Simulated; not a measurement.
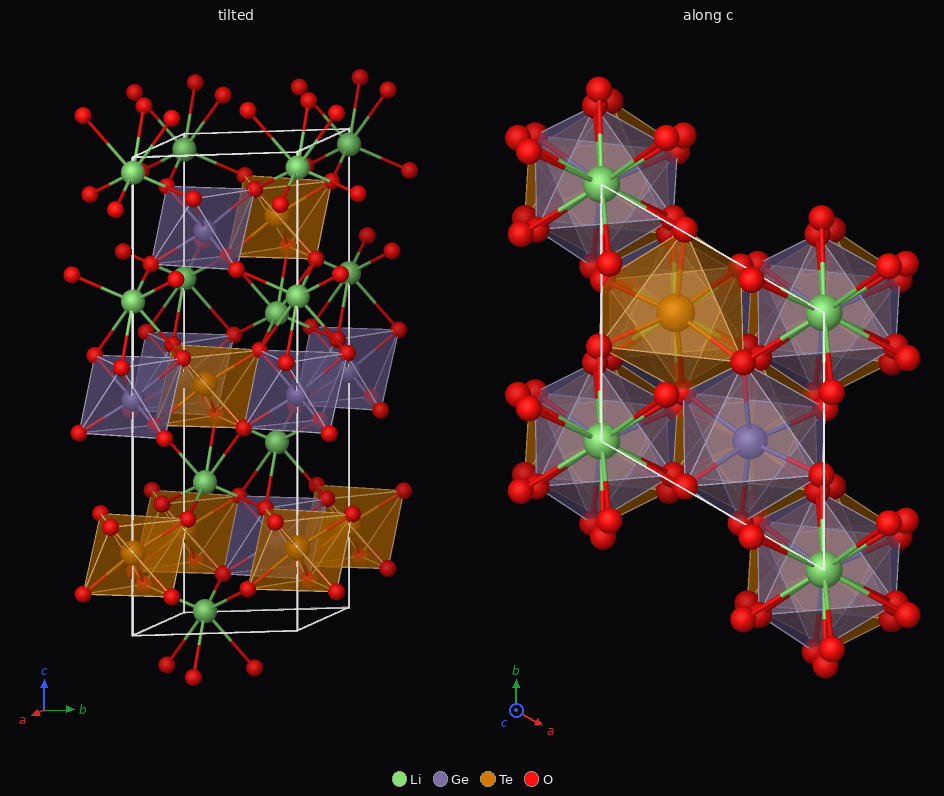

Structure drawing (polyhedral), viewed slightly off an axis and along the c axis. Lines trace the edges of the conventional unit cell. Some atoms of the next cells are drawn as well. Cell: a = 4.98 Å, b = 4.98 Å, c = 14.30 Å, α = 90.00°, β = 90.00°, γ = 120.00°.

Note that this is a structure as deposited in the Crystallography Open Database, scaled to 99.2 % of the listed volume, and that it hasn't been relaxed. It was run through an electronic-structure code as a DFT input.

Question: Notes on the structure:

Answer: The stoichiometry is Li2GeTeO6. It is rhombohedral (trigonal R), space group R3 (No. 146). The cell comprises 3 formula units: 6 Li, 3 Ge, 3 Te, 18 O. Neighbours within bonding distance: Li 6, Ge 6, Te 6 and O 4.

Calculation details: DFT, PAW plane waves, PBE, spin-orbit; wavefunction cutoff 420 eV, k-points about 0.38 Å⁻¹ apart, Methfessel-Paxton smearing of 0.01 eV, no moments seeded, so the run stays non-magnetic, spinor wavefunctions.

Question: Is it conducting or gapped at this level?

Answer: An insulator at this level, with a gap of 3.75 eV on the k-mesh.

Question: List the Bader charges.

Answer: Li +0.90 e; Ge +2.41 e; Te +3.30 e; O -1.25 e.

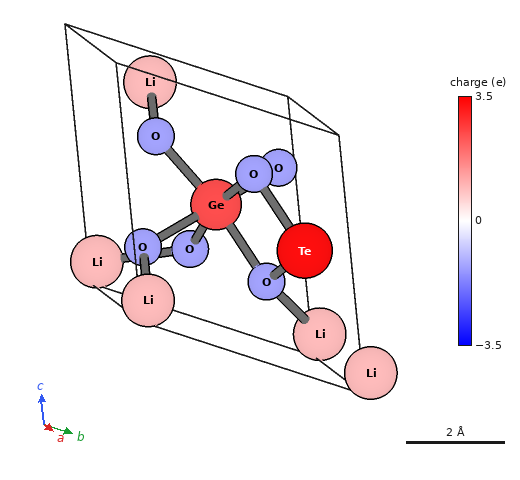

The atoms coloured by those charges. The run's cell of 10 atoms is drawn, so axes and origin can differ from the first picture.

Question: Is the structure in equilibrium?

Answer: No. The largest force is 1.02 eV/Å, on O. The pressure is 10.2 GPa, so the cell would expand.

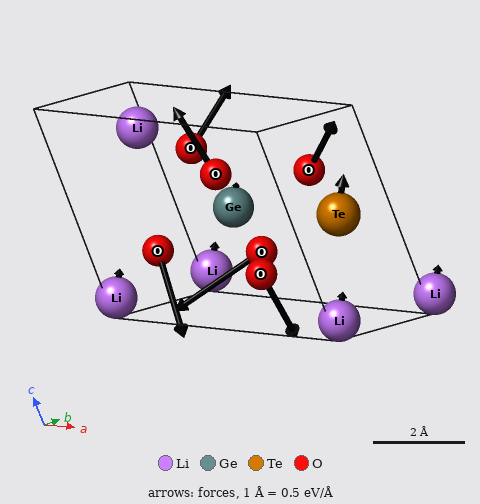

The forces as arrows. The run's cell of 10 atoms is drawn, so axes and origin can differ from the first picture.

The run behind this (10 atoms in its input) took 2.5 min of wall time on 4 threads (processor not recorded). The program was a development build.
